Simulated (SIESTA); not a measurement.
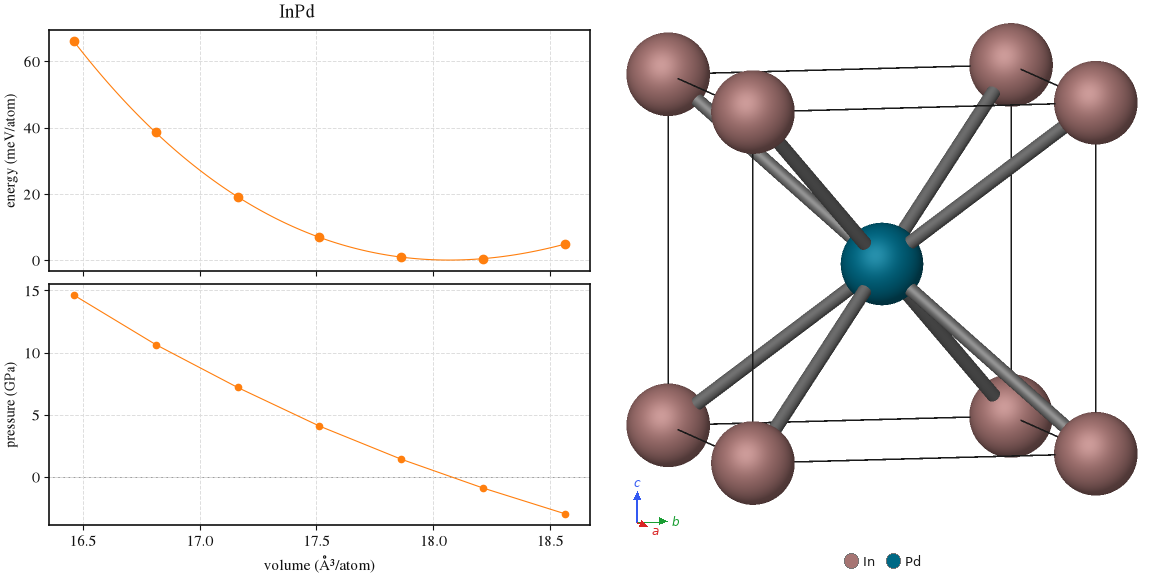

Plotted: energy and pressure against volume for InPd, space group Pm-3m (No. 221). The conventional cell is drawn beside the plot.

Cell as given: a = 3.272 Å, b = 3.272 Å, c = 3.272 Å, α = 90.00°, β = 90.00°, γ = 90.00°; 2 atoms.

How it was computed, with SIESTA 5.4.2: DFT in numerical atomic orbitals with pseudopotentials, no spin polarisation; energies at scaled volumes of the given cell, shape and fractions fixed, counted from the fit's minimum, third-order Birch-Murnaghan fit. Level: PBE.

- k mesh: 8×8×8
- occupations: Fermi–Dirac
- smearing width: 0.05 eV
- potentials: PseudoDojo 0.4 standard, converted to PSML, two zetas on semicore shells
- program settings: basis DZP, mesh cutoff 800 Ry

Give the fitted equation-of-state parameters.

Answer. A third-order Birch–Murnaghan fit gives V0 = 18.07 Å³/atom, B0 = 120 GPa and B′ = 5.7.

Read off the course of the pressure.

Answer. It falls from 14.62 GPa at volume 16.46 Å³/atom to −2.98 GPa at 18.56 Å³/atom, and changes sign near 18.08 Å³/atom.

Limits of the calculation: mulliken charges of long orbitals.

The computed values:

```csv
volume (Å³/atom),energy (meV/atom),pressure (GPa)
16.46,65.98,14.62
16.81,38.53,10.64
17.16,19.12,7.19
17.51,6.82,4.08
17.86,0.90,1.41
18.21,0.47,-0.91
18.56,4.80,-2.98
```

A run of the PBE equation of state behind this (2 atoms in its input) took 14 min of wall time on one thread of Intel Xeon 6975P-C (Granite Rapids). The host was shared with other jobs.
